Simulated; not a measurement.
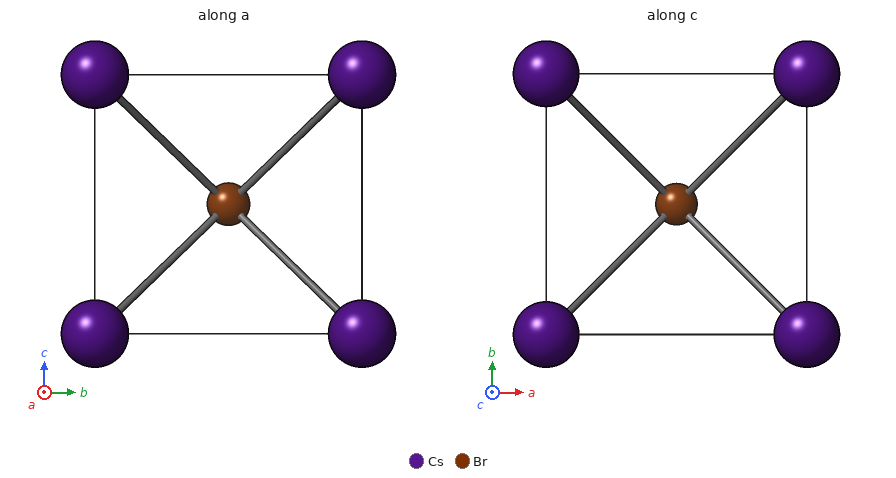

Ball-and-stick representation of a periodic structure, projected along the a axis and along the c axis. Lines trace the edges of the simulation cell.

The input file of the run:
```yaml
crystal:
  lattice:
    - [4.286, 0.0, 0.0]
    - [0.0, 4.286, 0.0]
    - [0.0, 0.0, 4.15742]
  atoms:
    - { symbol: Cs, position: [0.0, 0.0, 0.0] }
    - { symbol: Br, position: [0.5, 0.5, 0.5] }
basis:
  ecutwfc: 420
kpoints:
  mp_grid: { grid: [6, 6, 6] }
hamiltonian:
  xc: pbe
scf:
  occupations: { method: gaussian, width: 0.05 }
output:
  forces: true
  stress: true
  eigenvalues: true
  write_density: true
  write_potential: true
  elf: true
  volumetric_format: npy
```
Run as:
```sh
dft run input.yaml --threads 1 --pin off --max-ram 2560MiB --backend cpu --events-out ev --progress --plain --runs-dir out
```

Theory: DFT PBE, scalar-relativistic, plane waves, PAW. Numerical settings: plane-wave cutoff 420 eV, Brillouin-zone sampling on a 6×6×6 mesh, Gaussian smearing of 0.05 eV, no spin polarisation.

Question: Classify it as metallic or gapped, with the value.

Answer: An insulator at this level, with a gap of 4.55 eV on the k-mesh (the true edges may lie between mesh points, so the gap can be somewhat smaller).

Question: How far is the cell from zero pressure?

Answer: The computed pressure is 1.6 GPa (compressed: it would expand).

It goes back to a structure as deposited in the Crystallography Open Database. The cell was then strained or its atoms displaced on purpose. A calculation with the program used it as input.

Cost: the PBE single point behind this (2 atoms in its input) took 3.2 s of wall time on one thread of Arm Neoverse V1, with a peak memory of 0.34 GiB. The host was shared with other jobs. The program was a development build.
